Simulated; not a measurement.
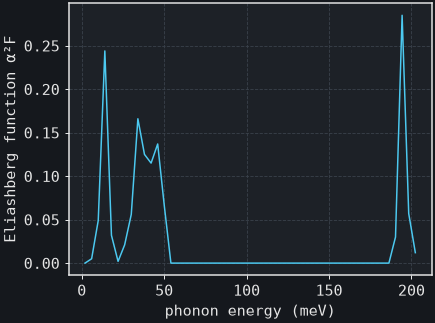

The figure shows the Eliashberg function α²F against phonon energy.

Method: plane-wave density functional theory, PAW datasets, Methfessel-Paxton smearing 0.2 eV: Eliashberg function alpha2F from a displaced supercell, averaged over each step of the axis. Level: PBEsol, no spin polarisation.

For which of these solids was it computed?
A. LaP, Fm-3m (No. 225), 26.7 Å³/atom
B. NbW, Cmmm (No. 65), 16.4 Å³/atom
C. LaC₂, Immm (No. 71), 17.0 Å³/atom
D. Si₂W, I4/mmm (No. 139), 13.4 Å³/atom

C, LaC₂: Eliashberg function α²F from 0.000 to 0.285. The others give: LaP, Eliashberg function α²F from 0.000 to 0.394; NbW, Eliashberg function α²F from 0.000 to 0.284; Si₂W, Eliashberg function α²F from 0.000 to 0.070.

For LaC₂, limits of the calculation: no spin-orbit coupling, which matters for these elements; not converged in the fine mesh; small supercell, couplings not converged in it.

For LaP, limits of the calculation: no spin-orbit coupling, which matters for these elements; not converged in the fine mesh; small supercell, couplings not converged in it.

For NbW, limits of the calculation: no spin-orbit coupling, which matters for these elements; not converged in the fine mesh; small supercell, couplings not converged in it.

For Si₂W, limits of the calculation: no spin-orbit coupling, which matters for these elements; not converged in the fine mesh; small supercell, couplings not converged in it.

Run times: 4 timed runs behind this (PBEsol phonon) took 13 s to 8.8 min of wall time each, on 8 threads of various AMD EPYC, Arm Neoverse and Intel Xeon processors. Launch command: `dft run input.yaml --threads 8 --pin off --max-ram 15360MiB --backend cpu --events-out ev --progress --plain --runs-dir out`. The hosts were shared, so the times are rough. The program was a development build.
